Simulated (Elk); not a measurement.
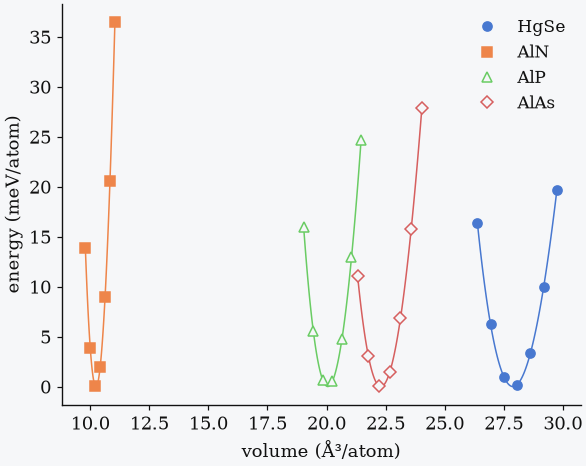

**Figure.** Energy against volume, with one curve for each compound, for AlAs, AlN, AlP and HgSe (all in space group F-43m (No. 216)).

Settings that differ: HgSe: k mesh 8×8×8; AlN: k mesh 10×10×10; AlP: k mesh 8×8×8; AlAs: k mesh 8×8×8.

The fitted equilibrium volumes, smallest first, are AlN 10.240, AlP 20.053, AlAs 22.298, HgSe 27.890 Å³/atom. The fitted bulk moduli, smallest first, are HgSe 57.8, AlAs 75.4, AlP 89.7, AlN 210.4 GPa.

Calculation (Elk 11.2.3 (patched build)): all-electron LAPW DFT, no spin polarisation; energies at scaled volumes of the given cell, shape and fractions fixed, counted from the fit's minimum, third-order Birch-Murnaghan fit. Level: LDA.

- occupations: Fermi–Dirac
- smearing width: 0.05 eV
- potentials: APW+lo converged

Note: spin-orbit coupling left out, heavy elements (HgSe).

Run times: 4 timed runs behind this (LDA equation of state; inputs of 2 atoms) took 16 to 28 min of wall time each, on 2 threads of Arm Neoverse V1 or Arm Neoverse V2. Launch command: `OMP_NUM_THREADS=2 elk`. The hosts were shared, so the times are rough.
